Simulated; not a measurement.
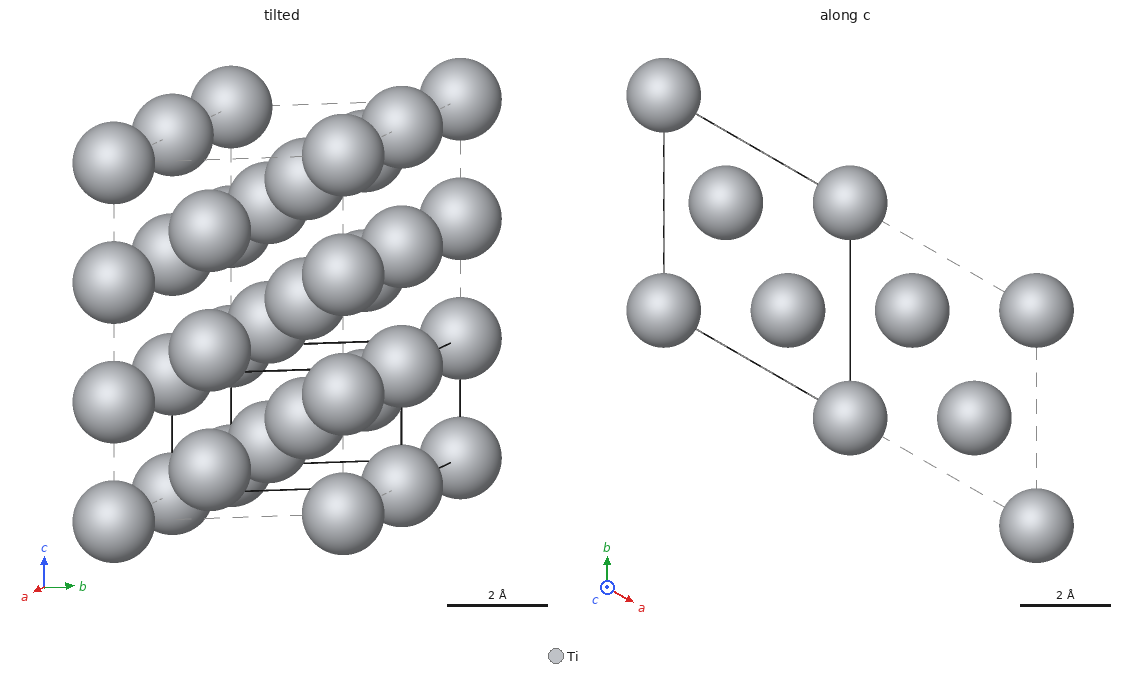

A spheres-only picture of a crystal structure, seen slightly off an axis and along the c axis. A 2×1×3 array of cells is drawn; the conventional unit cell has the solid edges.

Ti, space group R-3m (No. 166), a = 4.79 Å, b = 4.79 Å, c = 2.42 Å, α = 90.00°, β = 90.00°, γ = 120.00°.

Level of theory and settings: unnamed code, DFT PBEsol, scalar-relativistic, plane waves, PAW, E_cut = 420 eV, k-points about 0.17 Å⁻¹ apart, Gaussian smearing of 0.1 eV, no spin polarisation.

Question: What does the calculation say: metal or gapped?

Answer: A metal: bands cross the Fermi level.

Question: How far is the cell from zero pressure?

Answer: The computed pressure is 3.2 GPa (compressed: it would expand).

It derives from a measured structure from the Crystallography Open Database. The cell was then strained or its atoms displaced on purpose. The program was used for an electronic-structure calculation on it.

Cost: the PBEsol single point behind this took 15 s (wall time) on one thread (processor not recorded). Launch command: `dft run input.yaml --threads 1 --pin off --max-ram 1331MiB --backend cpu --events-out ev --progress --plain --runs-dir out`. The program was a development build.
